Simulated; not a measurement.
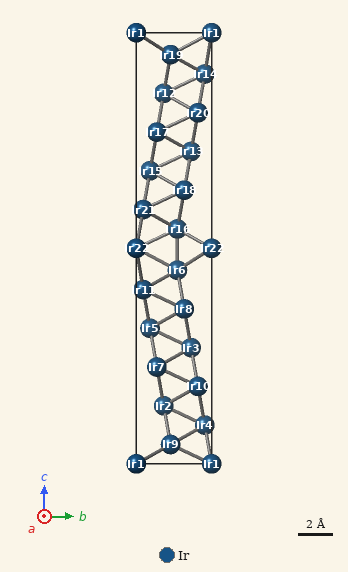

An interface cell of composition Ir, before the relaxation. The picture is a ball-and-stick view of the cell of the calculation, seen along the a axis.

Case: symmetric tilt boundary Sigma 11 (3 1 1), mirror on a plane, shift [0, 0].

Computed with DFT PBEsol, scalar-relativistic, plane waves, PAW.

The input:
```yaml
crystal:
  lattice:
    - [2.7084020135, 0.0, 0.0]
    - [-1.3542010068, 4.4913766301, 0.0]
    - [0.0, 0.0, 25.7070629762]
  atoms:
    - { symbol: Ir, position: [0.0, 0.0, 0.0] }
    - { symbol: Ir, position: [0.1818181818, 0.3636363636, 0.1347722803] }
    - { symbol: Ir, position: [0.3636363636, 0.7272727273, 0.2695445606] }
    - { symbol: Ir, position: [0.4545454545, 0.9090909091, 0.0898481869] }
    - { symbol: Ir, position: [0.0909090909, 0.1818181818, 0.314468654] }
    - { symbol: Ir, position: [0.2727272727, 0.5454545455, 0.4492409343] }
    - { symbol: Ir, position: [0.6363636364, 0.2727272727, 0.2246204671] }
    - { symbol: Ir, position: [0.8181818182, 0.6363636364, 0.3593927474] }
    - { symbol: Ir, position: [0.7272727273, 0.4545454545, 0.0449240934] }
    - { symbol: Ir, position: [0.9090909091, 0.8181818182, 0.1796963737] }
    - { symbol: Ir, position: [0.5454545455, 0.0909090909, 0.4043168409] }
    - { symbol: Ir, position: [0.1818181818, 0.3636363636, 0.8593927474] }
    - { symbol: Ir, position: [0.3636363636, 0.7272727273, 0.7246204671] }
    - { symbol: Ir, position: [0.4545454545, 0.9090909091, 0.9043168409] }
    - { symbol: Ir, position: [0.0909090909, 0.1818181818, 0.6796963737] }
    - { symbol: Ir, position: [0.2727272727, 0.5454545455, 0.5449240934] }
    - { symbol: Ir, position: [0.6363636364, 0.2727272727, 0.7695445606] }
    - { symbol: Ir, position: [0.8181818182, 0.6363636364, 0.6347722803] }
    - { symbol: Ir, position: [0.7272727273, 0.4545454545, 0.9492409343] }
    - { symbol: Ir, position: [0.9090909091, 0.8181818182, 0.814468654] }
    - { symbol: Ir, position: [0.5454545455, 0.0909090909, 0.5898481869] }
    - { symbol: Ir, position: [0.0, 0.0, 0.5] }
basis:
  ecutwfc: 420
kpoints:
  mp_grid: { grid: [14, 14, 2] }
hamiltonian:
  xc: pbesol
scf:
  occupations: { method: gaussian, width: 0.1 }
output:
  forces: true
  stress: true
  eigenvalues: true
  populations: true
  write_density: true
  write_potential: true
  elf: true
  volumetric_format: npy
relax:
  adjacent_minimum: "off"
  f_tol: 0.02
  max_steps: 60
  cell: { fix: [a, b, alpha, beta, gamma], stress_tol: 0.1 }
```

Run as
```bash
dft run input.yaml --threads 4 --pin off --max-ram 11264MiB --backend cpu --events-out ev --progress --plain --runs-dir out
```

Q: What does the optimiser find from here?

A: After 3 accepted moves (4 points after the start) the energy has fallen by 0.280 eV per cell of the calculation. The largest force component goes from 1.6 to 0.017 eV/Å. Pressure: −1.22 GPa at the start and −0.76 GPa at the end. The SCF was repeated once at an unchanged geometry on a basis and grid sized afresh for the cell, which shifted the energy by 0.3 meV per cell of the calculation at most. The largest moves relative to the cell, 0.070 Å, are those of Ir1 and Ir22. Ir1 goes along [0 1 −1]. The volume changes by −0.2 %, with a unchanged at 2.708 Å, b unchanged at 4.691 Å, c 25.707 → 25.656 Å (−0.2 %). Near-neighbour distances that change, for instance: Ir6–Ir16 2.460 → 2.569 Å, Ir11–Ir22 2.837 → 2.734 Å, Ir16–Ir22 2.708 → 2.778 Å, Ir16–Ir22 (another image) 2.708 → 2.756 Å.

Step by step:

```csv
step,"E − E(0), meV/atom","largest force component, eV/Å","pressure, GPa","volume, Å³/atom",note
0,0.00,1.6039,-1.22,14.214,
1,-6.43,0.9678,2.06,14.097,
2,-12.74,0.0232,-0.69,14.184,
3,-12.75,0.0175,-0.76,14.186,
4,-12.74,0.0175,-0.76,14.186,"same geometry, new basis"
```

The end point in the same view:

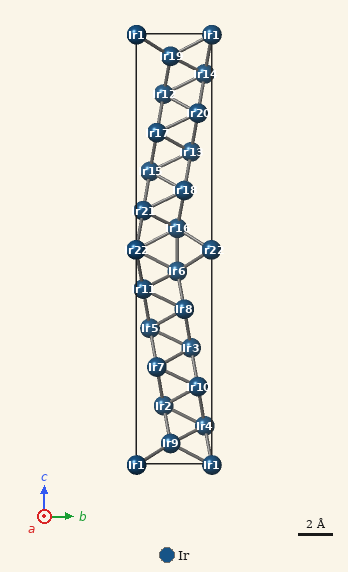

Time and hardware: the PBEsol cell relaxation behind this (22 atoms in its input) took 6.8 min of wall time on 4 threads of AMD EPYC 9R45 (Zen 5), with a peak memory of 5.6 GiB. The host was shared with other jobs. The program was a development build.
